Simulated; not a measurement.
The material is ZrS (slab), 36 atoms in the cell; a = 15.69 Å, b = 5.23 Å, c = 19.84 Å, α = 90.00°, β = 90.00°, γ = 90.00°.

Level of theory: DFT PBE, scalar-relativistic, plane waves, PAW, no spin polarisation, 3×8×1 k mesh, 420 eV cutoff, Gaussian smearing of 0.1 eV.

What does the potential across the slab give for the work function?

The work function is 3.40 eV at the right face and 3.18 eV at the left. The vacuum levels differ by 0.22 eV, so the slab carries a dipole along its normal. Atoms held fixed in the relaxation can make the faces differ, or add to their difference. The outermost atoms are 5.4 Å apart, which leaves 14.4 Å of vacuum in a cell 19.8 Å high.

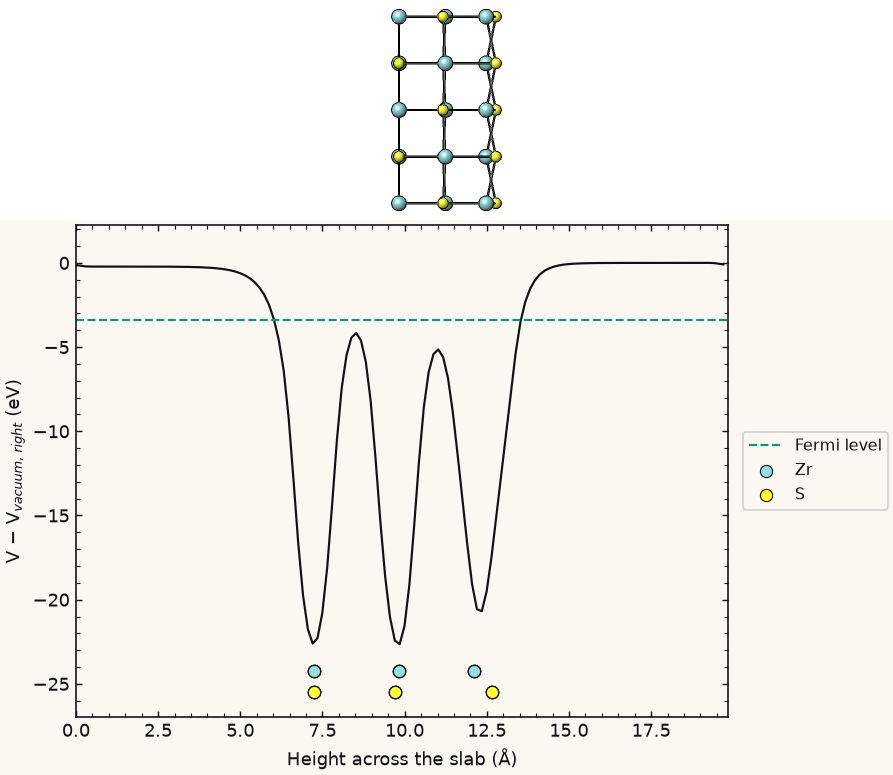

Plane-averaged electrostatic potential energy of an electron across the slab; circles at the bottom mark the heights of the atoms (positions after relaxation). The structure is drawn too.
